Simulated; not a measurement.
**Ir: 8 runs along one coordinate**

System: Ir (C2/c, 2 atoms in the cell).
Method: DFT r2SCAN, scalar-relativistic, plane waves, PAW, no spin polarisation.

The 8 runs differ only in the geometry, by a strain of the cell at fixed fractional positions. Against run 5, the strain is εxx = −0.03 η, εxz = η and εzz = −0.03 η. The structure derives from a Materials Project entry.

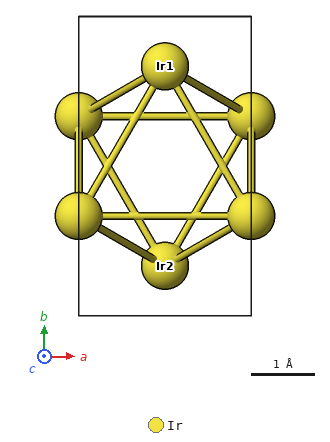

Figure 1. The structure of run 5 (ball-and-stick view of the cell 2 times as large as that of the calculation, set on its symmetry axes, along the c axis; atoms are numbered from 1 in the order of the input). An atom can appear more than once, as a periodic image.

## Input of run 5
```yaml
crystal:
  lattice:
    - [2.7513778946, 0.0, 0.0773137188]
    - [-1.3756889473, 2.3827631521, -0.0386568594]
    - [0.125390349, 0.0, 4.46229]
  atoms:
    - { symbol: Ir, position: [0.6666666667, 0.3333333333, 0.75] }
    - { symbol: Ir, position: [0.3333333333, 0.6666666667, 0.25] }
basis:
  ecutwfc: 500
kpoints:
  mp_grid: { grid: [18, 18, 12] }
hamiltonian:
  xc: r2scan
scf:
  occupations: { method: gaussian, width: 0.15 }
output:
  forces: true
  stress: true
  eigenvalues: true
```

Command:
```bash
dft run input.yaml --threads 1 --pin off --max-ram 2560MiB --backend cpu --events-out ev --progress --plain --runs-dir out
```

Run 2 differs from it as follows:
```diff
-    - [2.7513778946, 0.0, 0.0773137188]
-    - [-1.3756889473, 2.3827631521, -0.0386568594]
-    - [0.125390349, 0.0, 4.46229]
+    - [2.7513778946, 0.0, -0.103176671]
+    - [-1.3756889473, 2.3827631521, 0.0515883355]
+    - [-0.167335875, 0.0, 4.46229]
```

## Results, with one run withheld

| run | strain parameter η (%) | free energy per atom, from the lowest run given (meV) | pressure (GPa) |
| --- | --- | --- | --- |
| 1 | −10.3181 | 88.46 | −2.95 |
| 2 | −6.5652 | ? | ? |
| 3 | −1.8765 | 0.00 | −8.71 |
| 4 | −0.9357 | 4.12 | −8.44 |
| 5 | 0.0000 | 10.91 | −7.99 |
| 6 | 1.8765 | 32.66 | −6.56 |
| 7 | 2.8172 | 47.90 | −5.55 |
| 8 | 3.7530 | 66.34 | −4.36 |

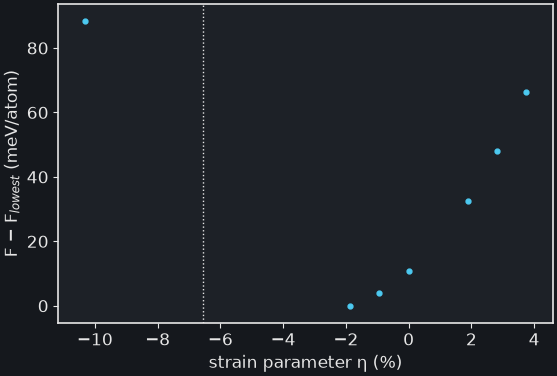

Figure 2. Free energy per atom of the runs given; the dotted line marks run 2.

What should run 2 give?

A cubic polynomial in the coordinate, fitted to the 7 runs given, misses them by at most 0.17 meV per atom. With x = η + 0.6691, it reads F = 5.6669 + 6.5171 x + 1.6046 x² + 0.0041432 x³ (meV per atom). At run 2 it gives 22.17 meV per atom, and the run itself gives 20.44. The fit has its minimum at η = −2.7161 %. The fit misses that run by 1.73 meV per atom.

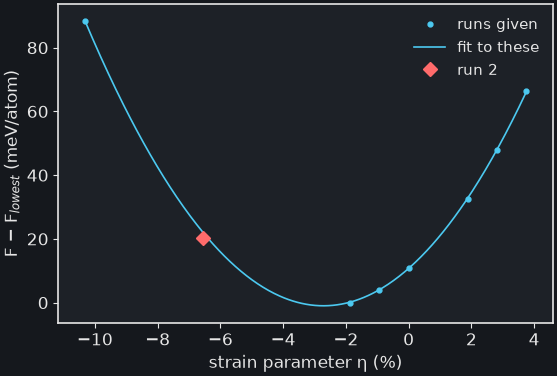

Figure 3. The fit and the withheld run.

## Output, shortened to warnings, some set-up lines, iterations and results (run 2)
```
Basis set: ecut = 500 eV, 723 PW (Γ), exchange–correlation on 96×96×144 points (64 copies of the dense FFT grid, shifted against one another)
Symmetry: 4 space group operations
k-points: 1037 of 3888
Initial density: superposition of atomic densities (neutral atoms: chi_scale 0, normalization atom), corrected by the library's trained network
[...]
SCF iter   1: F=—  HF=-23897.162128 eV  |F-HF|=—  |Δ(HF+E_count)|=         —  Δρ=1.15e-2  dr2=1.14e-2  dr2_τ=5.40e-2  ethr=1.77e-3  ⟨swp⟩=4.8  Hψ=83389  notcnv=0
SCF iter   2: F=—  HF=-23897.213616 eV  |F-HF|=—  |Δ(HF+E_count)|=   5.15e-2  Δρ=6.75e-3  dr2=4.36e-3  dr2_τ=6.06e-4  ethr=3.34e-5  ⟨swp⟩=2.0  Hψ=39522  notcnv=0
SCF iter   3: F=—  HF=-23897.217984 eV  |F-HF|=—  |Δ(HF+E_count)|=   4.37e-3  Δρ=1.30e-3  dr2=5.04e-4  dr2_τ=8.71e-5  ethr=1.28e-5  ⟨swp⟩=2.0  Hψ=31431  notcnv=0
SCF iter   4: F=—  HF=-23897.217945 eV  |F-HF|=—  |Δ(HF+E_count)|=   3.98e-5  Δρ=3.63e-4  dr2=1.90e-5  dr2_τ=5.11e-6  ethr=1.48e-6  ⟨swp⟩=2.0  Hψ=31218  notcnv=0
SCF iter   5: F=—  HF=-23897.218033 eV  |F-HF|=—  |Δ(HF+E_count)|=   8.81e-5  Δρ=1.81e-4  dr2=6.70e-6  dr2_τ=5.25e-7  ethr=5.59e-8  ⟨swp⟩=2.0  Hψ=31171  notcnv=0
SCF iter   6: F=-23897.218055 eV  HF=-23897.218055 eV  |F-HF|=1.82e-7  |Δ(HF+E_count)|=   2.22e-5  Δρ=2.02e-5  dr2=8.28e-8  dr2_τ=4.25e-9  ethr=2.94e-10  ⟨swp⟩=4.6  Hψ=113087 …
SCF 1 converged in 6 iterations: F = -23897.218055 eV  dr2 = 8.28e-8
SCF converged after 6 iterations
Free energy (F): -23897.218055 eV
Harris-Foulkes:  -23897.218055 eV  (|F-HF|=1.82e-7)
Internal energy: -23897.190464 eV  (E = F + TS)
E sigma→0 (E₀):  -23897.204260 eV
Entropy (-TS):   -0.027591 eV (-13.795 meV/atom)
Fermi energy:    24.706455 eV
--- Per-component energies (eV) ---
  E_band       = -230.309502
  E_kinetic    = 1245.100372
  E_local      = -2209.596960  (includes V_loc(G=0)·N_el)
  E_nonlocal   = 147.871384
  E_hartree    = 844.983698
  E_xc         = -509.996813
  E_vxc        = -665.849149  (∫ρ·V_xc dr)
  E_paw        = -18499.274640  (= ΣΔE_a)
  E_vpaw       = -479.206082  (= ΣTr[D̂ρ^β])
  E_aug_tail   = -0.000026  (compensation charges beyond the density's cutoff)
  E_vtau       = 41.396537  (kinetic-family band-sum trace: ∫τ·v_τ [+ j·A + Jᵃ·Aᵃ] dr)
  E_ewald      = -4915.643691
  E_core_change = -0.633787  (= ΣΔE_core)
  E_smearing   = -0.027591  (= −TS)
  E_closure    = 0.000000  (closes the sum)
  Σ components = -23897.218055   (vs F -23897.218055, Δ=0.00e0)
--- Forces (eV/Å), atoms counted from 1 ---
  atom   1  Ir    -0.00000000    -0.10933044    -0.00000000
  atom   2  Ir     0.00000000     0.10933044     0.00000000
  max |Σ_I F_I| component: 0.00e0 eV/Å
--- Stress (GPa, compression-positive) ---
       -7.366811       0.000000       6.600559
        0.000000      -8.440255      -0.000000
        6.600556      -0.000000      -6.282196
  P = ⅓ Tr σ = -7.3631 GPa (-73.631 kbar)
```

Notes: Spin–orbit coupling is left out, which matters for Ir.

Cost: 8 timed runs behind this (r2SCAN single point; inputs of 2 atoms) needed 48 to 63 s of wall time each (median 50 s), on one thread of Intel Xeon at 2.7 GHz. The hosts were shared with other jobs. The program was a development build.
